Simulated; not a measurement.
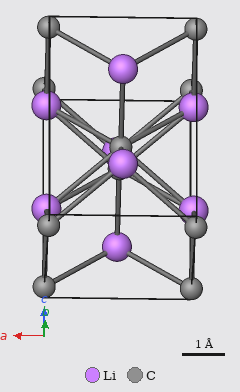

A crystal of LiC (built on the database structure type), before the relaxation. A ball-and-stick model of the conventional cell (2 times the calculation's cell), seen from a free direction. Lengths and directions refer to the drawn axes.

All numbers below come from DFT, PBEsol, plane waves, PAW.

Input
```yaml
crystal:
  lattice:
    - [-1.7957648887, 2.4009908854, 2.6653780555]
    - [1.7957648887, -2.4009908854, 2.6653780555]
    - [1.7957648887, 2.4009908854, -2.6653780555]
  atoms:
    - { symbol: Li, position: [0.73930556, 0.23930556, 0.5] }
    - { symbol: Li, position: [0.26069444, 0.76069444, 0.5] }
    - { symbol: C, position: [0.86974406, 0.0, 0.86974406] }
    - { symbol: C, position: [0.13025594, 0.0, 0.13025594] }
kpoints:
  mp_grid: { grid: [8, 8, 8] }
hamiltonian:
  xc: pbesol
scf:
  occupations: { method: fermi_dirac, width: 0.03 }
relax:
  f_tol: 0.01
  cell: {}
  max_steps: 120
```

Launched with:
```bash
dft run input.yaml --threads 2 --pin off --max-ram 29491MiB --backend cpu --events-out ev --progress --plain --runs-dir out
```

Q: What does the optimiser find from here?

A: The energy falls by 2.2 meV per cell of the calculation in 3 accepted moves (4 points after the start). Largest force component: 0.49 eV/Å at the start, 0.0024 eV/Å at the end. Pressure: 0.29 GPa at the start and −0.03 GPa at the end. The SCF was repeated once at an unchanged geometry on a basis and grid sized afresh for the cell, which shifted the energy by 0.6 meV per cell of the calculation at most. No atom moves by more than 0.005 Å relative to the cell. Cell: a 3.592 → 3.574 Å (−0.5 %), b 4.802 → 4.805 Å (+0.1 %), c 5.331 → 5.306 Å (−0.5 %). Volume −0.9 %. Near-neighbour distances that change, for instance: Li1–Li2 2.551 → 2.532 Å, Li1–C3 2.355 → 2.348 Å, Li1–C3 (another image) 2.186 → 2.179 Å, C3–C4 1.251 → 1.257 Å. The space group stays Immm (No. 71).

The PBEsol relaxation behind this (4 atoms in its input) took 4.8 s (wall time) on 2 threads of AMD EPYC 7R13 (Zen 3), with a peak memory of 0.5 GiB. The host was shared, and the program was a development build.
